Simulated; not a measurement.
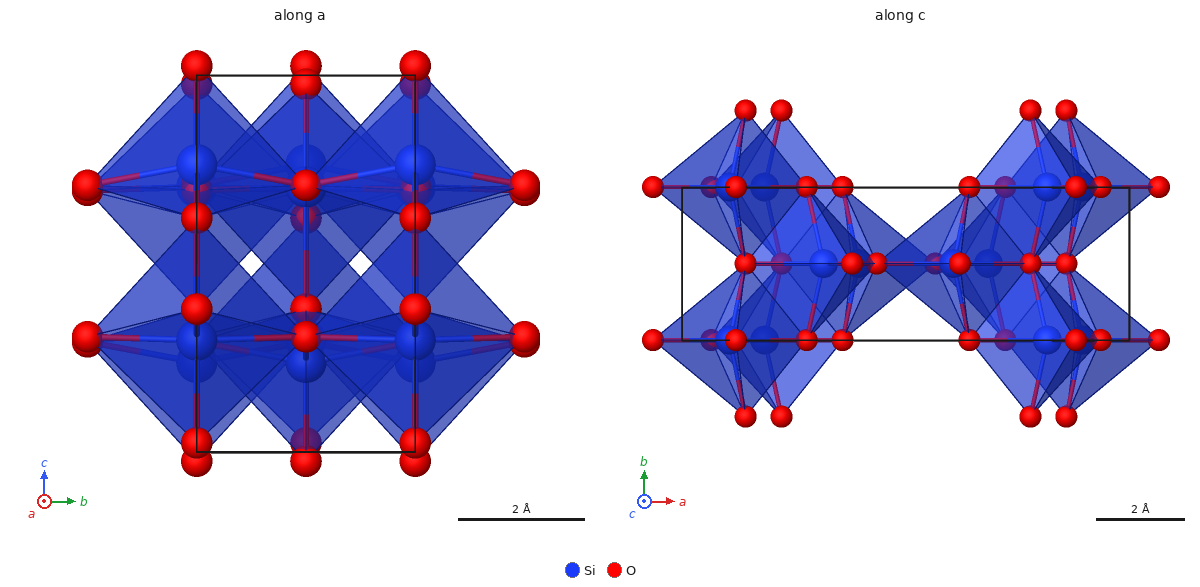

Polyhedral representation of a periodic structure, projected along the a axis and along the c axis. The edges of the conventional unit cell are marked. Some neighbours outside the box are added.

SiO₂, space group C2/m (No. 12), a = 10.60 Å, b = 3.49 Å, c = 6.25 Å, α = 90.00°, β = 105.41°, γ = 90.00°.

Results below were computed with DFT PBE, scalar-relativistic, plane waves, PAW; the settings were a cutoff energy of 420 eV, k-points about 0.26 Å⁻¹ apart, Gaussian smearing of 0.02 eV, no spin polarisation.

Question: Metal or not?

Answer: An insulator at this level, with a gap of 4.96 eV.

Question: State the hydrostatic pressure.

Answer: The computed pressure is 0.0 GPa, close to zero.

The model was built from a structure listed in the Materials Project, with elements exchanged, so it need not be a known form of the compound. Earlier steps of the study may have refined or changed the cell and positions. A calculation with the program used it as input.

The run behind this (12 atoms in its input, 3 SCF iterations) needed 59 s on 2 threads (processor not recorded). The program was a development build.
